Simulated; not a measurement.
Nudged elastic band, with input and output: Al4Ga4P8H (charge +1) (part 1 of 2)

The run: nudged elastic band of Al4Ga4P8H (defect cell, 17 atoms in the cell, total charge +1). Method and program: DFT PBE, scalar-relativistic, plane waves, PAW, no spin polarisation.

The structure derives from a Materials Project entry. It belongs to a series of runs on one base structure; here: climbing-image band for the jump of H by 0.69 A. Figures and captions count atoms from 1; the log counts them from 0 in places.

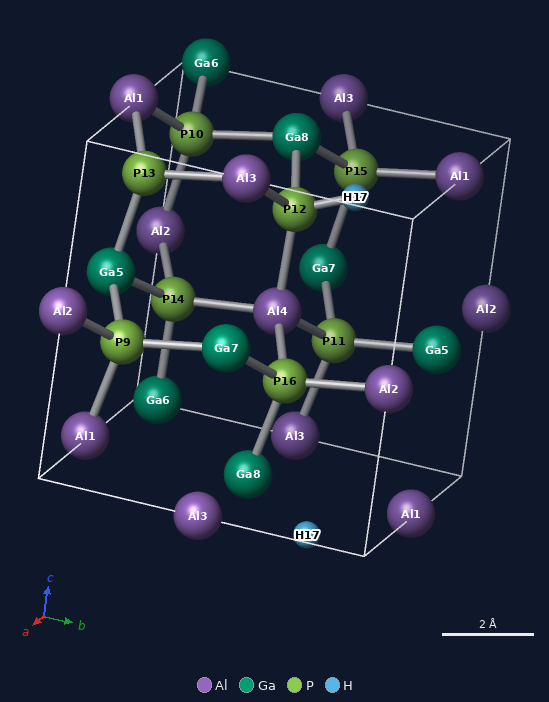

The structure as given in the input (ball-and-stick view of the cell of the calculation, seen slightly off an axis; atoms are numbered from 1 in the order of the input). An atom can appear more than once, as a periodic image.

### Results in brief

| quantity | value |
| --- | --- |
| outcome | converged |
| highest image above the start | 0.003 eV |
| highest image above the end | 0.003 eV |
| electrons treated | 104 |
| hardware | 4 threads of Intel Xeon @ 2.50GHz (Skylake/Cascade Lake), 189 GiB of memory available, shared host |
| wall time | 5.8 min (CPU time 16 min) |
| peak memory | 2.1 GiB |

### Notes

The cell is charged and computed with a neutralising background, so its energy and pressure depend on the cell and aren't those of a real crystal. The order of the saddle point was not checked.

### Input
```yaml
crystal:
  lattice:
    - [3.896075143, -3.896075143, 5.5019999376]
    - [-3.896075143, -3.896075143, -5.5019999376]
    - [3.896075143, 3.896075143, -5.5019999376]
  atoms:
    - { symbol: Al, position: [0.4992214226, 0.9930567852, 0.0061611907] }
    - { symbol: Al, position: [-0.0064042742, 1.0000433925, 0.4945426593] }
    - { symbol: Al, position: [0.0025161149, 0.4894212298, 0.0030120214] }
    - { symbol: Al, position: [0.5016641291, 0.5102785727, 0.4945953559] }
    - { symbol: Ga, position: [0.5007785774, -4.33925e-05, 0.4937143792] }
    - { symbol: Ga, position: [0.0512874746, 0.0784711418, 0.0252228454] }
    - { symbol: Ga, position: [0.0009313888, 0.5014800944, 0.5015511381] }
    - { symbol: Ga, position: [0.488496333, 0.4900759258, 0.0033544529] }
    - { symbol: P, position: [0.7525642691, 0.1287642601, 0.3754753409] }
    - { symbol: P, position: [0.248321807, 0.1168578893, 0.8691756146] }
    - { symbol: P, position: [0.2479406104, 0.627168061, 0.3745156507] }
    - { symbol: P, position: [0.7178661226, 0.5742382244, 0.8634253784] }
    - { symbol: P, position: [0.7372599581, 0.1177530648, 0.8694094662] }
    - { symbol: P, position: [0.2608888821, 0.1358760355, 0.3868187166] }
    - { symbol: P, position: [0.2465841564, 0.6206901977, 0.8751627905] }
    - { symbol: P, position: [0.7534115858, 0.6278905191, 0.3754843493] }
    - { symbol: H, position: [-0.1089736011, 0.792315059, -0.0097624296] }
total_charge: 1
basis:
  ecutwfc: 420
  xc_grid: 2
kpoints:
  mp_grid: { grid: [3, 3, 3], shift: [0.0, 0.0, 0.0] }
hamiltonian:
  xc: pbe
scf:
  occupations: { method: gaussian, width: 0.02 }
output:
  forces: true
neb:
  images: 5
  f_tol: 0.05
  max_iterations: 70
  order_check: false
  final_atoms:
    - { symbol: Al, position: [0.5055007332, 1.0000433925, 0.0064476667] }
    - { symbol: Al, position: [-0.0131044054, 0.9930567852, 0.4938353627] }
    - { symbol: Al, position: [0.0156832168, 0.5102785727, 0.0086144436] }
    - { symbol: Al, position: [0.4864092084, 0.4894212298, 0.4869051148] }
    - { symbol: Ga, position: [0.5062422283, -4.33925e-05, 0.4991780301] }
    - { symbol: Ga, position: [0.0532482963, 0.0784711418, 0.0271836672] }
    - { symbol: Ga, position: [-7.10437e-05, 0.5014800944, 0.5005487057] }
    - { symbol: Ga, position: [0.4867214729, 0.4900759258, 0.0015795928] }
    - { symbol: P, position: [0.7532889192, 0.1287642601, 0.376199991] }
    - { symbol: P, position: [0.2476822747, 0.1168578893, 0.8685360823] }
    - { symbol: P, position: [0.2526524103, 0.627168061, 0.3792274505] }
    - { symbol: P, position: [0.7108128459, 0.5742382244, 0.8563721017] }
    - { symbol: P, position: [0.7490573189, 0.1358760355, 0.8749871534] }
    - { symbol: P, position: [0.2483435986, 0.1177530648, 0.3804931067] }
    - { symbol: P, position: [0.2524061698, 0.6278905191, 0.8744789333] }
    - { symbol: P, position: [0.7455274072, 0.6206901977, 0.3741060413] }
    - { symbol: H, position: [-0.1979225114, 0.792315059, -0.0987113399] }
```

Launched with:
```bash
dft run input.yaml --threads 4 --pin off --max-ram 10240MiB --backend cpu --events-out ev --progress --plain --runs-dir out
```

### The program's output
```
Warning: neb: disabling space-group detection — the band's intermediate images generally break the endpoint symmetry, so no spatial operation reduces the k-mesh or symmetrises the density, except that a semilocal band can use its path's symmetry ahead of convergence; time reversal is kept, so that k and −k are solved as one point where they differ and the mesh holds both, and exact exchange and, on two spinor components, a DFT+U term hold to it where the run has them: on two components no moment then forms, and a state that bears one, which a typed moment (crystal.atoms[].spin; refused beside efield: under a hybrid functional) reaches, can lie lower, under hf by electronvolts; crystal.symmetry.detect: false (a key that needs symmetry detection or time reversal refuses this as the deck is read) with time_reversal: false beside it drops time reversal too
Engine: dft, x86_64-unknown-linux-gnu
Pseudopotentials: kind: paw
Pseudopotential: Al, paw, valence charge 3, recommended cutoff 420 eV (normal), Al.paw
Pseudopotential: Ga, paw, valence charge 13, recommended cutoff 420 eV (normal), Ga.paw
Pseudopotential: P, paw, valence charge 5, recommended cutoff 420 eV (normal), P.paw
Pseudopotential: H, paw, valence charge 1, recommended cutoff 420 eV (normal), H.paw
Functional definition: PBE
  parameter kappa = 0.804
  parameter beta = 0.06672455060314922
  exchange = pbe_x(kappa = kappa, mu = beta*pi^2/3)
  correlation = pbe_c(beta = beta)
parallel-image band execution: 4 concurrent image workers
NEB image 0
Crystal: 17 atoms, lattice volume = 334.068 Å³
Basis set: ecut = 420 eV, 6463 PW (Γ), exchange–correlation on 108×108×108 points (8 copies of the dense FFT grid, shifted against one another)
Bands: 69, of which v1, the nominal top of the filled ones, is band 52 counted from 1 (51 counted from 0)
Symmetry: 1 space group operations
k-points: 14 of 27 (time reversal used)
Non-local potential: Al, projectors of the file, l = 0: 2, l = 1: 2, l = 2: 1
Non-local potential: Ga, projectors of the file, l = 0: 2, l = 1: 2, l = 2: 3, l = 3: 1
Non-local potential: P, projectors of the file, l = 0: 2, l = 1: 2, l = 2: 2
Non-local potential: H, projectors of the file, l = 0: 2, l = 1: 1
PAW form: soft (Blöchl's): semilocal exchange-correlation on the pseudo side does not see the compensation charge
PAW one-centre angular grid: Al, 110 points (default); XC on 64 Gauss nodes
PAW one-centre angular grid: Ga, 590 points (default); XC on 64 Gauss nodes
PAW one-centre angular grid: P, 110 points (default); XC on 64 Gauss nodes
PAW one-centre angular grid: H, 110 points (default); XC on 64 Gauss nodes
Initial density: superposition of atomic densities (neutral atoms scaled as one to the charged cell's electrons: chi_scale 0, normalization atom), corrected by the library's trained network
Initial wavefunctions: pseudopotential atomic-orbital guess
Functional: x = pbe(κ = 0.804, μ = 0.2195149727645171), c = pbe(β = 0.06672455060314922)
SCF iter   1: F=—  HF=-23357.899131 eV  |F-HF|=—  |Δ(HF+E_count)|=         —  Δρ=2.32e-2  dr2=1.88e0  ethr=1.77e-3  ⟨swp⟩=8.6  Hψ=4665  notcnv=0  defer=26
preconditioner: auto → Resta (q_TF=auto, 2.246 Å⁻¹)  ε∞=3.5  [insulator: Δε(μ)=0.967 eV  Ē_g=13.033 eV  σ=0.020 eV  W_gap=1.00  n_scr=58 (ndim 8)  ℏωp=20.7 eV  f_vac=0.000  D(μ)=0.00/eV (n_scr^D=0)  ε∞_Penn≈3.5]
SCF iter   2: F=—  HF=-23357.252146 eV  |F-HF|=—  |Δ(HF+E_count)|=   6.47e-1  Δρ=5.09e-3  dr2=1.14e-1  ethr=1.77e-3  ⟨swp⟩=3.0  Hψ=2001  notcnv=0  defer=156
SCF iter   3: F=—  HF=-23357.164570 eV  |F-HF|=—  |Δ(HF+E_count)|=   8.76e-2  Δρ=3.44e-3  dr2=4.25e-2  ethr=1.10e-4  ⟨swp⟩=2.3  Hψ=1636  notcnv=0  defer=156
SCF iter   4: F=—  HF=-23357.154013 eV  |F-HF|=—  |Δ(HF+E_count)|=   1.06e-2  Δρ=7.59e-4  dr2=1.80e-3  ethr=4.08e-5  ⟨swp⟩=3.1  Hψ=1698  notcnv=0  defer=156
SCF iter   5: F=—  HF=-23357.157271 eV  |F-HF|=—  |Δ(HF+E_count)|=   3.26e-3  Δρ=1.87e-4  dr2=1.80e-4  ethr=1.73e-6  ⟨swp⟩=2.0  Hψ=1603  notcnv=0  defer=156
SCF iter   6: F=—  HF=-23357.157285 eV  |F-HF|=—  |Δ(HF+E_count)|=   1.36e-5  Δρ=5.96e-5  dr2=1.50e-5  ethr=1.73e-7  ⟨swp⟩=2.0  Hψ=1538  notcnv=0  defer=156
SCF iter   7: F=—  HF=-23357.157282 eV  |F-HF|=—  |Δ(HF+E_count)|=   2.96e-6  Δρ=3.88e-5  dr2=4.80e-6  ethr=1.44e-8  ⟨swp⟩=2.0  Hψ=1694  notcnv=0  defer=156
SCF iter   8: F=—  HF=-23357.157281 eV  |F-HF|=—  |Δ(HF+E_count)|=   5.98e-7  Δρ=1.13e-5  dr2=8.69e-7  ethr=4.61e-9  ⟨swp⟩=2.0  Hψ=1538  notcnv=0  defer=156
SCF iter   9: F=-23357.157282 eV  HF=-23357.157282 eV  |F-HF|=7.34e-8  |Δ(HF+E_count)|=   4.30e-7  Δρ=2.98e-6  dr2=4.14e-8  ethr=9.62e-11  ⟨swp⟩=3.9  Hψ=3801  notcnv=0
SCF 1 converged in 9 iterations: F = -23357.157282 eV  dr2 = 4.14e-8
  greatest PAW one-centre occupation: 0.995 electrons in one spin orbital (limit 2), on the Ga atom at site 5 (counted from 0), in its partial waves of l = 2
NSCF: frozen V_eff on 14 k-points
NEB image 6
SCF iter   1: F=—  HF=-23357.899131 eV  |F-HF|=—  |Δ(HF+E_count)|=         —  Δρ=2.32e-2  dr2=1.88e0  ethr=1.77e-3  ⟨swp⟩=8.6  Hψ=4700  notcnv=0  defer=29
SCF iter   2: F=—  HF=-23357.252149 eV  |F-HF|=—  |Δ(HF+E_count)|=   6.47e-1  Δρ=5.09e-3  dr2=1.14e-1  ethr=1.77e-3  ⟨swp⟩=3.0  Hψ=1997  notcnv=0  defer=156
SCF iter   3: F=—  HF=-23357.164566 eV  |F-HF|=—  |Δ(HF+E_count)|=   8.76e-2  Δρ=3.44e-3  dr2=4.25e-2  ethr=1.10e-4  ⟨swp⟩=2.4  Hψ=1637  notcnv=0  defer=156
SCF iter   4: F=—  HF=-23357.154018 eV  |F-HF|=—  |Δ(HF+E_count)|=   1.05e-2  Δρ=7.59e-4  dr2=1.80e-3  ethr=4.08e-5  ⟨swp⟩=3.1  Hψ=1697  notcnv=0  defer=156
SCF iter   5: F=—  HF=-23357.157276 eV  |F-HF|=—  |Δ(HF+E_count)|=   3.26e-3  Δρ=1.87e-4  dr2=1.80e-4  ethr=1.73e-6  ⟨swp⟩=2.0  Hψ=1605  notcnv=0  defer=156
SCF iter   6: F=—  HF=-23357.157296 eV  |F-HF|=—  |Δ(HF+E_count)|=   2.08e-5  Δρ=5.97e-5  dr2=1.49e-5  ethr=1.73e-7  ⟨swp⟩=2.0  Hψ=1538  notcnv=0  defer=156
SCF iter   7: F=—  HF=-23357.157282 eV  |F-HF|=—  |Δ(HF+E_count)|=   1.46e-5  Δρ=3.89e-5  dr2=4.81e-6  ethr=1.44e-8  ⟨swp⟩=2.0  Hψ=1694  notcnv=0  defer=156
SCF iter   8: F=—  HF=-23357.157281 eV  |F-HF|=—  |Δ(HF+E_count)|=   6.20e-7  Δρ=1.13e-5  dr2=8.66e-7  ethr=4.63e-9  ⟨swp⟩=2.0  Hψ=1538  notcnv=0  defer=156
SCF iter   9: F=-23357.157282 eV  HF=-23357.157282 eV  |F-HF|=7.32e-8  |Δ(HF+E_count)|=   4.35e-7  Δρ=2.98e-6  dr2=4.16e-8  ethr=9.62e-11  ⟨swp⟩=3.9  Hψ=3801  notcnv=0
SCF 2 converged in 9 iterations: F = -23357.157282 eV  dr2 = 4.16e-8
[... from here on the iterations of each SCF are left out, up to the last one ...]
NSCF: frozen V_eff on 14 k-points
NEB end point (image 0): max|allowed force component| = 9.648e-3 eV/Å (the criterion of neb.relax_end_points is 1.000e-2)
NEB end point (image 6): max|allowed force component| = 9.648e-3 eV/Å (the criterion of neb.relax_end_points is 1.000e-2)
NEB image 1
preconditioner: auto → Resta (q_TF=auto, 2.246 Å⁻¹)  ε∞=3.5  [insulator: Δε(μ)=0.962 eV  Ē_g=13.039 eV  σ=0.020 eV  W_gap=1.00  n_scr=58 (ndim 8)  ℏωp=20.7 eV  f_vac=0.000  D(μ)=0.00/eV (n_scr^D=0)  ε∞_Penn≈3.5]
SCF 3 converged in 9 iterations: F = -23357.152810 eV  dr2 = 3.97e-8
NEB image 2
preconditioner: auto → Resta (q_TF=auto, 2.246 Å⁻¹)  ε∞=3.5  [insulator: Δε(μ)=0.958 eV  Ē_g=13.043 eV  σ=0.020 eV  W_gap=1.00  n_scr=58 (ndim 8)  ℏωp=20.7 eV  f_vac=0.000  D(μ)=0.00/eV (n_scr^D=0)  ε∞_Penn≈3.5]
SCF 4 converged in 9 iterations: F = -23357.145576 eV  dr2 = 3.90e-8
NEB image 3
preconditioner: auto → Resta (q_TF=auto, 2.246 Å⁻¹)  ε∞=3.5  [insulator: Δε(μ)=0.957 eV  Ē_g=13.044 eV  σ=0.020 eV  W_gap=1.00  n_scr=58 (ndim 8)  ℏωp=20.7 eV  f_vac=0.000  D(μ)=0.00/eV (n_scr^D=0)  ε∞_Penn≈3.5]
SCF 5 converged in 9 iterations: F = -23357.142343 eV  dr2 = 4.15e-8
NEB image 4
SCF 6 converged in 9 iterations: F = -23357.145576 eV  dr2 = 3.93e-8
NEB image 5
SCF 7 converged in 9 iterations: F = -23357.152810 eV  dr2 = 3.99e-8
NEB iter   1: max|band force component| = 4.984e-1 eV/Å  barrier→ = 0.0149 eV  barrier← = 0.0149 eV  CI = image 3  Δτ_max = 0.0200 Å  (63 SCF iters)
NEB image 1
Initial density: handed on by an earlier stage of this run
Initial wavefunctions: those handed on with the density
preconditioner: auto → Resta (q_TF=auto, 2.246 Å⁻¹)  ε∞=3.9  [insulator: Δε(μ)=0.971 eV  Ē_g=12.242 eV  σ=0.020 eV  W_gap=1.00  n_scr=58 (ndim 8)  ℏωp=20.7 eV  f_vac=0.000  D(μ)=0.00/eV (n_scr^D=0)  ε∞_Penn≈3.9]
SCF 8 converged in 6 iterations: F = -23357.155916 eV  dr2 = 3.34e-8
NEB image 2
preconditioner: auto → Resta (q_TF=auto, 2.246 Å⁻¹)  ε∞=3.9  [insulator: Δε(μ)=0.963 eV  Ē_g=12.245 eV  σ=0.020 eV  W_gap=1.00  n_scr=58 (ndim 8)  ℏωp=20.7 eV  f_vac=0.000  D(μ)=0.00/eV (n_scr^D=0)  ε∞_Penn≈3.9]
SCF 9 converged in 6 iterations: F = -23357.153600 eV  dr2 = 8.40e-8
NEB image 3
preconditioner: auto → Resta (q_TF=auto, 2.246 Å⁻¹)  ε∞=3.9  [insulator: Δε(μ)=0.960 eV  Ē_g=12.247 eV  σ=0.020 eV  W_gap=1.00  n_scr=58 (ndim 8)  ℏωp=20.7 eV  f_vac=0.000  D(μ)=0.00/eV (n_scr^D=0)  ε∞_Penn≈3.9]
SCF 10 converged in 7 iterations: F = -23357.152551 eV  dr2 = 1.02e-8
NEB image 4
SCF 11 converged in 6 iterations: F = -23357.153600 eV  dr2 = 8.40e-8
NEB image 5
SCF 12 converged in 6 iterations: F = -23357.155916 eV  dr2 = 3.34e-8
NEB iter   2: max|band force component| = 1.616e-1 eV/Å  barrier→ = 0.0047 eV  barrier← = 0.0047 eV  CI = image 3  Δτ_max = 0.0142 Å  (31 SCF iters)
NEB image 1
preconditioner: auto → Resta (q_TF=auto, 2.246 Å⁻¹)  ε∞=3.9  [insulator: Δε(μ)=0.970 eV  Ē_g=12.242 eV  σ=0.020 eV  W_gap=1.00  n_scr=58 (ndim 8)  ℏωp=20.7 eV  f_vac=0.000  D(μ)=0.00/eV (n_scr^D=0)  ε∞_Penn≈3.9]
SCF 13 converged in 5 iterations: F = -23357.156445 eV  dr2 = 2.40e-8
NEB image 2
preconditioner: auto → Resta (q_TF=auto, 2.246 Å⁻¹)  ε∞=3.9  [insulator: Δε(μ)=0.960 eV  Ē_g=12.244 eV  σ=0.020 eV  W_gap=1.00  n_scr=58 (ndim 8)  ℏωp=20.7 eV  f_vac=0.000  D(μ)=0.00/eV (n_scr^D=0)  ε∞_Penn≈3.9]
SCF 14 converged in 5 iterations: F = -23357.154908 eV  dr2 = 5.25e-8
NEB image 3
preconditioner: auto → Resta (q_TF=auto, 2.246 Å⁻¹)  ε∞=3.9  [insulator: Δε(μ)=0.957 eV  Ē_g=12.245 eV  σ=0.020 eV  W_gap=1.00  n_scr=58 (ndim 8)  ℏωp=20.7 eV  f_vac=0.000  D(μ)=0.00/eV (n_scr^D=0)  ε∞_Penn≈3.9]
SCF 15 converged in 5 iterations: F = -23357.154197 eV  dr2 = 6.10e-8
NEB image 4
SCF 16 converged in 5 iterations: F = -23357.154908 eV  dr2 = 5.23e-8
NEB image 5
iter 1 solved again at ethr=2.24e-7 eV; its pass at ethr=3.10e-3 eV (dr2=2.33e-4 eV) is discarded
SCF iter   1: F=—  HF=-23357.156487 eV  |F-HF|=—  |Δ(HF+E_count)|=         —  Δρ=3.85e-4  dr2=2.59e-4  ethr=2.24e-7  ⟨swp⟩=3.0  Hψ=3606  notcnv=0
SCF iter   2: F=—  HF=-23357.156446 eV  |F-HF|=—  |Δ(HF+E_count)|=   4.04e-5  Δρ=1.96e-4  dr2=6.19e-5  ethr=2.24e-7  ⟨swp⟩=1.9  Hψ=1100  notcnv=0
SCF iter   3: F=—  HF=-23357.156445 eV  |F-HF|=—  |Δ(HF+E_count)|=   9.23e-7  Δρ=1.90e-5  dr2=1.04e-6  ethr=5.95e-8  ⟨swp⟩=2.2  Hψ=1633  notcnv=0
SCF iter   4: F=—  HF=-23357.156445 eV  |F-HF|=—  |Δ(HF+E_count)|=   1.04e-7  Δρ=7.90e-6  dr2=1.79e-7  ethr=9.62e-11  ⟨swp⟩=6.1  Hψ=3811  notcnv=0
SCF iter   5: F=-23357.156445 eV  HF=-23357.156445 eV  |F-HF|=1.89e-8  |Δ(HF+E_count)|=   1.24e-7  Δρ=2.77e-6  dr2=2.39e-8  ethr=9.62e-11  ⟨swp⟩=5.0  Hψ=3450  notcnv=0
SCF 17 converged in 5 iterations: F = -23357.156445 eV  dr2 = 2.39e-8
NEB image 1
NSCF: frozen V_eff on 14 k-points
NEB image 2
NSCF: frozen V_eff on 14 k-points
NEB image 4
NSCF: frozen V_eff on 14 k-points
NEB image 5
NSCF: frozen V_eff on 14 k-points
NEB image 3
NSCF: frozen V_eff on 14 k-points
the band table was solved once a step of the walk had ended and its energy, with any forces and stress, was formed, with the checks that follow a solve (4603 applications of the Hamiltonian). They found nothing against the state; the energy, forces and stress were not computed again (output.eigenvalues in the input reference)
NEB iter   3: max|band force component| = 2.945e-2 eV/Å  barrier→ = 0.0031 eV  barrier← = 0.0031 eV  CI = image 3  Δτ_max = 0.0000 Å  (25 SCF iters)
```

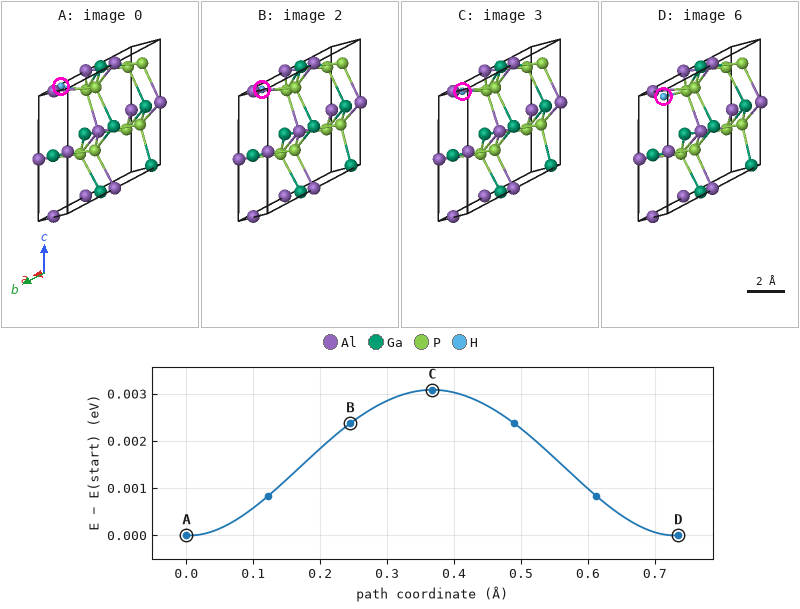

Images of the last band (counted from 0; ball-and-stick, simulation cell, seen at an oblique angle), with the moving atom and its periodic copies ringed, above the energy along the path; the line is a cubic interpolation that uses the forces. The highest image is number 3, 0.003 eV above the start and 0.003 eV above the end (the climbing image); start and end have the same energy. The path is 0.73 Å long, and H17 moves most (0.69 Å). The band converged in 3 iterations.

```
SCF converged after 5 iterations
Free energy (F): -23357.154197 eV
Harris-Foulkes:  -23357.154197 eV  (|F-HF|=5.57e-8)
Internal energy: -23357.154197 eV  (E = F + TS)
E sigma→0 (E₀):  -23357.154197 eV
Fermi energy:    6.181612 eV
--- Per-component energies (eV) ---
  E_band       = -278.488818
  E_kinetic    = 1121.713187
  E_local      = -10450.637988  (includes V_loc(G=0)·N_el)
  E_nonlocal   = 2013.184507
  E_hartree    = 4797.325215
  E_xc         = -928.246579
  E_vxc        = -834.860324  (∫ρ·V_xc dr)
  E_paw        = -14381.537735  (= ΣΔE_a)
  E_vpaw       = -1722.523155  (= ΣTr[D̂ρ^β])
  E_aug_tail   = -0.001708  (compensation charges beyond the density's cutoff)
  E_ewald      = -5528.953096
  E_smearing   = -0.000000  (= −TS)
  E_closure    = -0.000000  (closes the sum)
  E_deformation_potential = 12.520157  (in the stress; not in F)
  Σ components = -23357.154197   (vs F -23357.154197, Δ=0.00e0)
```
